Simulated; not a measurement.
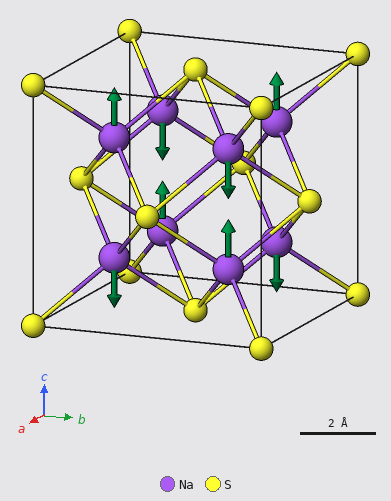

Phonons of crystalline Na2S relaxed at −1 GPa, space group Fm-3m (No. 225), at the zone centre. The optical levels lie at 174 (×3), 182 (×3) cm⁻¹. One mode is drawn. The green arrows give the relative displacements of the atoms. A ball-and-stick model of the conventional cell (4 times the calculation's cell), seen slightly off an axis. Lengths and directions refer to the drawn axes.

Level of theory: DFT PBE, scalar-relativistic, plane waves, PAW. Set-up: plane-wave cutoff 420 eV; k-point mesh 8 × 8 × 8; occupations fixed; target pressure -1 GPa; no spin polarisation.

Frequencies are those without the non-analytic (LO–TO) term.

Which of these frequencies is the drawn mode's?

The level at 174 cm⁻¹. This is the T₂g mode (triply degenerate; one member of the set is drawn), the lowest optical level, Raman-active by symmetry. The S atoms stay at rest; atoms of one kind move against one another, with no net shift of their sublattice.

Timing: the PBE phonon run behind this took 85 s on one thread of Arm Neoverse V2, with a peak memory of 0.62 GiB. The command was `dft run input.yaml --threads 1 --pin off --max-ram 1228MiB --backend cpu --events-out ev --progress --plain --runs-dir out`. The host was shared, so the time is rough. The program was a development build.
